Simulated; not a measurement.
Band-structure calculation of SiS2

SiS2 (Ibam, 6 atoms in the cell), computed with DFT r2SCAN, scalar-relativistic, plane waves, PAW, no spin polarisation.

The structure derives from an entry of the Crystallography Open Database. Figures and captions count atoms from 1; the log counts them from 0 in places.

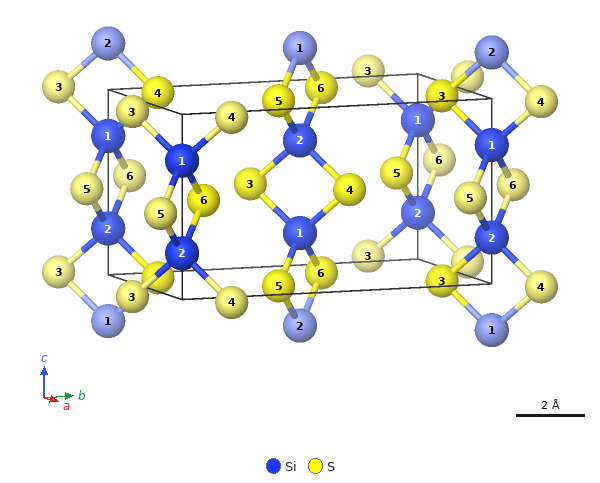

The structure as given in the input (ball-and-stick view of the cell 2 times as large as that of the calculation, set on its symmetry axes, seen at an oblique angle; neighbours outside the cell are drawn fainter; atoms are numbered from 1 in the order of the input). An atom can appear more than once, as a periodic image. Near neighbours in the periodic cell (some may lie outside the picture): Si has 4 S at 2.14 Å; S has 2 Si at 2.14 Å.

### Key numbers

- outcome: converged
- space group (tolerance 0.01 Å): Ibam (72)
- electrons treated: 32
- free energy: −4905.9479 eV
- Fermi energy: 3.253 eV
- gap on the k-point mesh: 3.44 eV
- gap on the band path: 3.39 eV
- pressure: −0.19 GPa
- largest force (length of the vector): 0.002 eV/Å
- hardware: 4 threads of Arm Neoverse V2, 24 GiB of memory available, shared host
- wall time: 36 s (CPU time 2.3 min)
- peak memory: 1.1 GiB

### The input
```yaml
crystal:
  lattice:
    - [-3.0318341203, 4.9450581849, 2.7784451076]
    - [3.0318341203, -4.9450581849, 2.7784451076]
    - [3.0318341203, 4.9450581849, -2.7784451076]
  atoms:
    - { symbol: Si, position: [0.75, 0.75, 0.0] }
    - { symbol: Si, position: [0.25, 0.25, 0.0] }
    - { symbol: S, position: [0.8852916911, 0.8090041898, 0.6942958809] }
    - { symbol: S, position: [0.1147083089, 0.1909958102, 0.3057041191] }
    - { symbol: S, position: [0.3852916911, 0.6909958102, 0.0762875013] }
    - { symbol: S, position: [0.6147083089, 0.3090041898, 0.9237124987] }
basis:
  ecutwfc: 500
  ecutrho_ratio: 4
kpoints:
  mp_grid: { grid: [6, 6, 6] }
  band_path:
    path:
      - [[0.0, 0.0, 0.0], [0.5, -0.5, 0.5], [0.34397408, -0.34397408, 0.65602592]]
      - [[-0.34397408, 0.34397408, 0.34397408], [0.0, 0.0, 0.0], [0.3289225, 0.3289225, -0.3289225]]
      - [[0.6710775, -0.3289225, 0.3289225], [0.5, -0.5, 0.5]]
      - [[0.0, 0.0, 0.0], [0.0, 0.5, 0.0], [0.25, 0.25, 0.25], [0.5, 0.0, 0.0], [0.0, 0.0, 0.0], [0.0, 0.0, 0.5], [0.25, 0.25, 0.25]]
    npoints: 14
hamiltonian:
  xc: r2scan
scf:
  occupations: { method: gaussian, width: 0.05 }
  n_extra_bands: 15
output:
  forces: true
  stress: true
  eigenvalues: true
  populations: true
  dos: { projected: true, de: 0.02, nscf_kmesh: { grid: [9, 9, 9] } }
  bader: true
  write_density: true
  write_potential: true
  elf: true
  volumetric_format: npy
```

Launch command:
```bash
dft run input.yaml --threads 4 --pin off --max-ram 7168MiB --backend cpu --events-out ev --progress --plain --runs-dir out
```

### What the program printed
```
scf.n_extra_bands = 15 over 16 filled bands (N_el = 32.0): the run solves 31 bands
Engine: dft, aarch64-unknown-linux-gnu
Pseudopotentials: kind: paw
Pseudopotential: Si, paw, valence charge 4, recommended cutoff 500 eV (meta_gga), Si.paw
Pseudopotential: S, paw, valence charge 6, recommended cutoff 500 eV (meta_gga), S.paw
Functional definition: r2SCAN
  parameter k0 = 0.174
  parameter k1 = 0.065
  parameter a1 = 4.9479
  exchange = r2scan_x(k0 = k0, k1 = k1, a1 = a1)
  correlation = r2scan_c
Crystal: 6 atoms, lattice volume = 166.624 Å³
Basis set: ecut = 500 eV, 4227 PW (Γ), exchange–correlation on 192×192×192 points (64 copies of the dense FFT grid, shifted against one another)
Bands: 31, of which v1, the nominal top of the filled ones, is band 16 counted from 1 (15 counted from 0)
Symmetry: 8 space group operations
Space group: Ibam (ITA 72), of the structure as read, at distance tolerance 5.5e-5 Å
k-points: 46 of 216
Non-local potential: Si, projectors of the file, l = 0: 2, l = 1: 2, l = 2: 2
Non-local potential: S, projectors of the file, l = 0: 2, l = 1: 2, l = 2: 2
PAW form: soft (Blöchl's): semilocal exchange-correlation on the pseudo side does not see the compensation charge
PAW frozen core: Si, regenerated for the run's functional (the file was generated under x = pbe(κ = 0.804, μ = 0.2195149727645171), c = pbe(β = 0.06672455060314922))
PAW frozen core: S, regenerated for the run's functional (the file was generated under x = pbe(κ = 0.804, μ = 0.2195149727645171), c = pbe(β = 0.06672455060314922))
PAW one-centre angular grid: Si, 302 points (default); XC on 160 Gauss nodes
PAW one-centre angular grid: S, 302 points (default); XC on 160 Gauss nodes
Initial density: superposition of atomic densities (neutral atoms: chi_scale 0, normalization atom), corrected by the library's trained network
Initial wavefunctions: pseudopotential atomic-orbital guess
Functional: x = r2scan, c = r2scan; τ floored in thin density (d = 2e-4 eV/Å³)
SCF iter   1: F=—  HF=-4905.894698 eV  |F-HF|=—  |Δ(HF+E_count)|=         —  Δρ=4.35e-3  dr2=5.15e-2  dr2_τ=1.01e-1  ethr=1.77e-3  ⟨swp⟩=6.8  Hψ=8752  notcnv=0  defer=86
preconditioner: auto → Resta (q_TF=auto, 2.072 Å⁻¹)  ε∞=2.6  [insulator: Δε(μ)=3.449 eV  Ē_g=12.886 eV  σ=0.050 eV  W_gap=1.00  n_scr=22 (ndim 8)  ℏωp=16.3 eV  f_vac=0.093  D(μ)=0.00/eV (n_scr^D=0)  ε∞_Penn≈2.6]
SCF iter   2: F=—  HF=-4905.951032 eV  |F-HF|=—  |Δ(HF+E_count)|=   5.63e-2  Δρ=2.63e-3  dr2=9.74e-3  dr2_τ=2.14e-4  ethr=1.61e-4  ⟨swp⟩=2.9  Hψ=2789  notcnv=0  defer=407
SCF iter   3: F=—  HF=-4905.948040 eV  |F-HF|=—  |Δ(HF+E_count)|=   2.99e-3  Δρ=6.27e-4  dr2=8.39e-4  dr2_τ=5.94e-5  ethr=3.04e-5  ⟨swp⟩=2.1  Hψ=1761  notcnv=0  defer=407
SCF iter   4: F=—  HF=-4905.947935 eV  |F-HF|=—  |Δ(HF+E_count)|=   1.05e-4  Δρ=1.32e-4  dr2=2.32e-5  dr2_τ=8.67e-7  ethr=2.62e-6  ⟨swp⟩=2.8  Hψ=1984  notcnv=0  defer=407
SCF iter   5: F=—  HF=-4905.947931 eV  |F-HF|=—  |Δ(HF+E_count)|=   4.23e-6  Δρ=3.54e-5  dr2=2.65e-6  dr2_τ=1.71e-7  ethr=7.25e-8  ⟨swp⟩=2.8  Hψ=1871  notcnv=0  defer=407
SCF iter   6: F=—  HF=-4905.947934 eV  |F-HF|=—  |Δ(HF+E_count)|=   2.40e-6  Δρ=8.50e-6  dr2=1.67e-7  dr2_τ=2.56e-9  ethr=8.28e-9  ⟨swp⟩=2.0  Hψ=1509  notcnv=0  defer=407
SCF iter   7: F=-4905.947934 eV  HF=-4905.947934 eV  |F-HF|=2.14e-9  |Δ(HF+E_count)|=   1.66e-7  Δρ=1.03e-6  dr2=2.27e-9  dr2_τ=4.05e-11  ethr=3.13e-10  ⟨swp⟩=16.4  Hψ=11767  notcnv=0
SCF 1 converged in 7 iterations: F = -4905.947934 eV  dr2 = 2.27e-9
  greatest PAW one-centre occupation: 0.883 electrons in one spin orbital (limit 2), on the S atom at site 5 (counted from 0), in its partial waves of l = 0
```

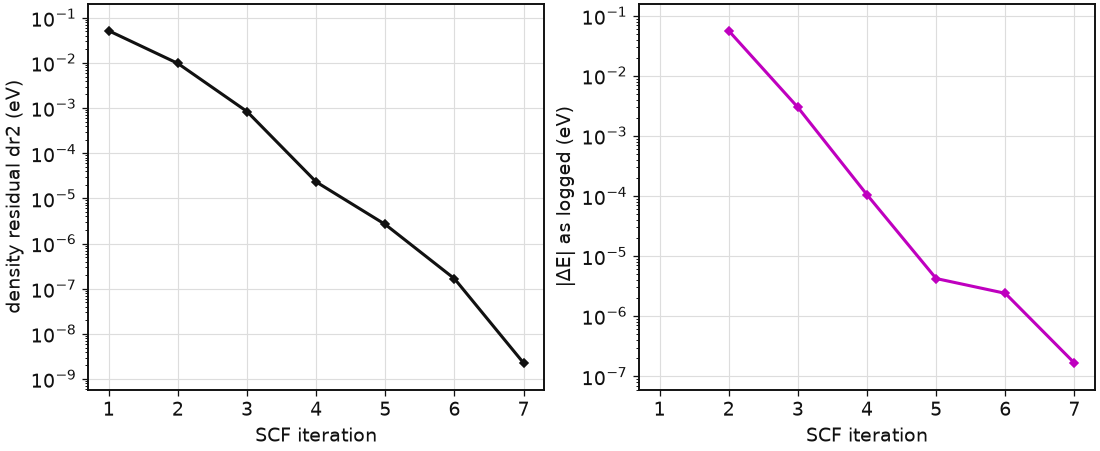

Convergence of the self-consistent field: density residual dr2 and size of the energy change against the SCF iteration. The residual falls at every step.

```
NSCF: frozen V_eff on 158 k-points
NSCF: frozen V_eff on 125 k-points
SCF converged after 7 iterations
Free energy (F): -4905.947934 eV
Harris-Foulkes:  -4905.947934 eV  (|F-HF|=2.14e-9)
Internal energy: -4905.947934 eV  (E = F + TS)
E sigma→0 (E₀):  -4905.947934 eV
Fermi energy:    3.252689 eV
--- Per-component energies (eV) ---
  E_band       = -131.006935
  E_kinetic    = 512.091468
  E_local      = -1007.035151  (includes V_loc(G=0)·N_el)
  E_nonlocal   = 160.630775
  E_hartree    = 342.853148
  E_xc         = -470.517697
  E_vxc        = -480.489059  (∫ρ·V_xc dr)
  E_paw        = -3476.863618  (= ΣΔE_a)
  E_vpaw       = -25.380572  (= ΣTr[D̂ρ^β])
  E_aug_tail   = 0.000012  (compensation charges beyond the density's cutoff)
  E_vtau       = 23.468608  (kinetic-family band-sum trace: ∫τ·v_τ [+ j·A + Jᵃ·Aᵃ] dr)
  E_ewald      = -966.514939
  E_core_change = -0.591933  (= ΣΔE_core)
  E_smearing   = -0.000000  (= −TS)
  E_closure    = -0.000000  (closes the sum)
  Σ components = -4905.947934   (vs F -4905.947934, Δ=0.00e0)
--- Forces (eV/Å), atoms counted from 1 ---
  atom   1  Si     0.00000000     0.00000000     0.00000000
  atom   2  Si     0.00000000     0.00000000     0.00000000
  atom   3  S     -0.00201184    -0.00075207     0.00000000
  atom   4  S      0.00201184     0.00075207    -0.00000000
  atom   5  S      0.00201184    -0.00075207     0.00000000
  atom   6  S     -0.00201184     0.00075207     0.00000000
  max |Σ_I F_I| component: 3.47e-18 eV/Å
--- Stress (GPa, compression-positive) ---
       -0.187759       0.000000       0.000000
        0.000000      -0.173011       0.000000
        0.000000       0.000000      -0.213442
  P = ⅓ Tr σ = -0.1914 GPa (-1.914 kbar)
--- Band table (eV; the first three rows and the last of 46) ---
  k-point 0: bands = ["-13.6244", "-11.5114", "-10.8995", "-10.8024", "-6.1885", "-4.3491", "-3.3315", "-2.3860", "-2.3250", "-1.2123", "-1.1599", "-0.2216", "-0.1563", "0.5694", "0.6961", "1.2528", "5.7936", "6.0983", "6.2111", "7.4220", "8.1094", "8.4836", "8.5500", "8.8885", "9.2148", "9.3986", "9.4088", "9.9829", "10.7980", "11.2729", "12.4407"]
  k-point 1: bands = ["-13.6078", "-11.5116", "-10.9205", "-10.8266", "-6.1961", "-4.2765", "-3.3137", "-2.3644", "-2.3026", "-1.2077", "-1.1150", "-0.1956", "-0.1512", "0.3284", "0.6326", "1.3264", "5.9924", "6.1829", "6.3646", "7.1813", "7.8724", "8.2569", "8.5388", "9.1185", "9.2259", "9.3050", "9.6291", "9.8479", "11.0486", "11.4527", "12.2802"]
  k-point 2: bands = ["-13.5736", "-11.5105", "-10.9813", "-10.8580", "-6.2108", "-4.1324", "-3.2524", "-2.3855", "-2.1846", "-1.2505", "-0.9415", "-0.2837", "-0.2286", "0.0297", "0.5492", "1.4601", "6.0599", "6.4936", "6.7521", "6.8078", "7.4866", "8.2594", "8.5783", "9.0885", "9.1208", "9.4431", "9.6598", "9.9789", "11.0131", "11.7123", "12.0168"]
  k-point 45: bands = ["-13.5245", "-11.5145", "-11.0289", "-10.9455", "-6.2825", "-3.9214", "-2.9610", "-2.1631", "-2.0481", "-0.8525", "-0.7339", "-0.5479", "-0.4136", "-0.3631", "0.0690", "1.4487", "5.0890", "6.1868", "6.4605", "7.0816", "7.0920", "8.2116", "8.3194", "8.5506", "9.0131", "9.3315", "10.1459", "11.3015", "11.4318", "12.5341", "12.9994"]
--- Löwdin populations: 6 sites ---
  site symbol       q [e]
     0     Si      3.1633
     1     Si      3.1633
     2      S      6.2705
     3      S      6.2705
     4      S      6.2705
     5      S      6.2705
  spilling = 0.018484 (of n_electrons = 32.000000)
--- Bader charges: 6 sites ---
  site symbol  charge [e]  shift [e]
     0     Si      2.7140     0.0186
     1     Si      2.7140     0.0186
     2      S     -1.3570     0.0093
     3      S     -1.3570     0.0093
     4      S     -1.3570     0.0093
     5      S     -1.3570     0.0093
  estimated error of the sums over rays = 4.6e-4 e
```

### File bader_charges.tsv
```
# site	symbol	x_ang	y_ang	z_ang	partial_charge_e	electrons	volume_ang3	relative_density_drop	shared_charge_e	partial_wave_shift_e
# quadrature_error_electrons = 4.6e-4
0	Si	0.0000	0.0000	4.1677	2.71400	11.28600	5.82	-	2.71400	0.01865
1	Si	0.0000	0.0000	1.3892	2.71402	11.28598	5.82	-	2.71402	0.01865
2	S	1.8737	3.8106	2.7784	-1.35700	17.35700	37.90	-	-1.35700	0.00932
3	S	1.1581	1.1345	0.0000	-1.35700	17.35700	37.90	-	-1.35700	0.00932
4	S	1.1581	-1.1345	2.7784	-1.35701	17.35701	37.90	-	-1.35701	0.00932
5	S	1.8737	6.0795	0.0000	-1.35700	17.35700	37.90	-	-1.35700	0.00932
```

### File populations.tsv
```
# site	symbol	l	j	q
# orbitals = lowdin
# n_electrons = 32.000000
# spilling = 0.018484
0	Si	0_3S	-	1.029510
0	Si	1_3P	-	2.133747
1	Si	0_3S	-	1.029510
1	Si	1_3P	-	2.133747
2	S	0_3S	-	1.718155
2	S	1_3P	-	4.552342
3	S	0_3S	-	1.718155
3	S	1_3P	-	4.552342
4	S	0_3S	-	1.718155
4	S	1_3P	-	4.552342
5	S	0_3S	-	1.718155
5	S	1_3P	-	4.552342
```

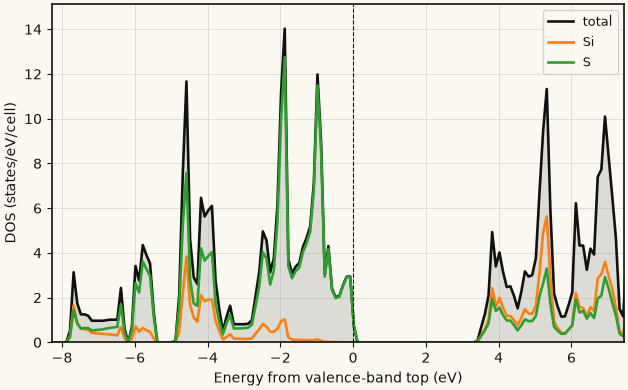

Density of states (projected on Löwdin-orthogonalised atomic shells), with energies from the valence-band top. There is a gap of 3.44 eV on the k-point mesh.

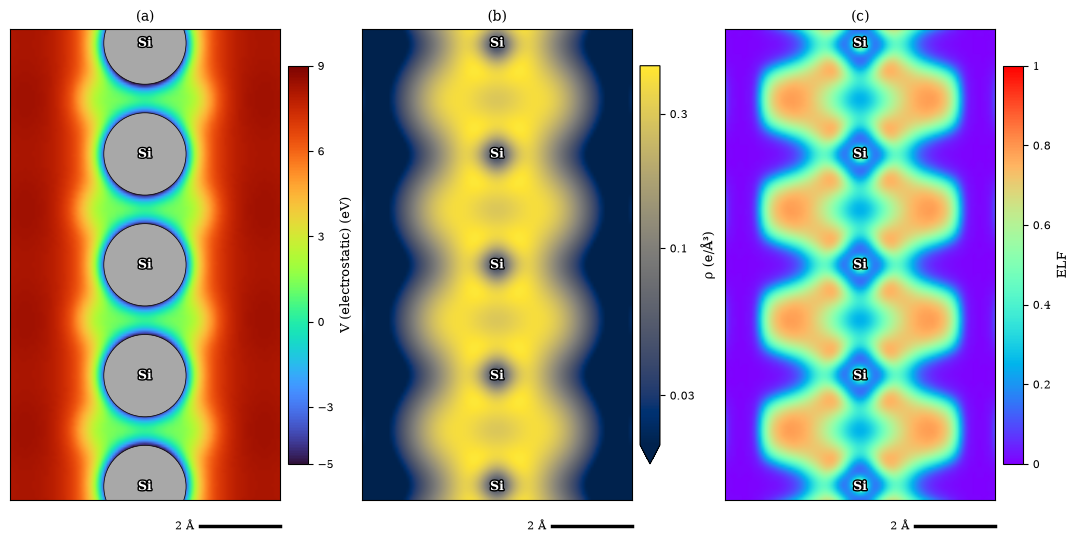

(a) electrostatic potential (local pseudopotential plus Hartree) felt by an electron; (b) valence charge density (pseudo); (c) electron localisation function on the (010) plane of the conventional cell. Grey discs, where drawn, cover atomic cores. Atoms in the plane: Si. Away from the nuclei the density in this plane falls to 0.006 e/Å³ at its lowest. Outside the cores the potential energy rises away from the atoms and is highest about 2.2 Å from the nearest atoms; outside the discs it spans about 13 eV, and its zero is arbitrary. In a PAW calculation such maps are meaningful between the atoms, not at the nuclei.

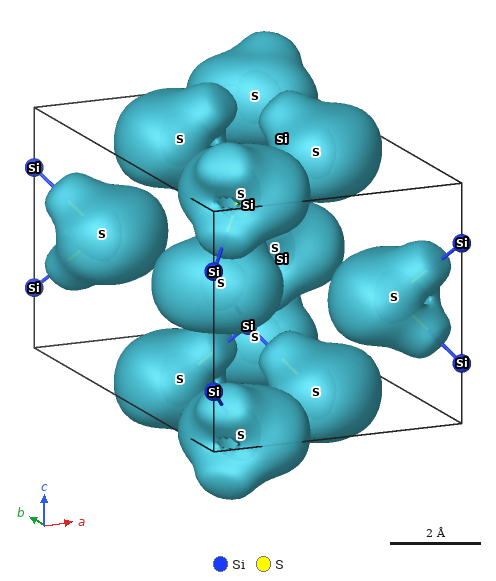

Isosurface of the ELF at 0.7 (cyan), seen slightly off an axis. Core shells and regions of very low density are left out. Sticks mark near contacts. The outline is the cell set on symmetry axes. Values along some short contacts: Si–S (2.14 Å): the ELF peaks at about 0.90 between the atoms (a covalent bond).
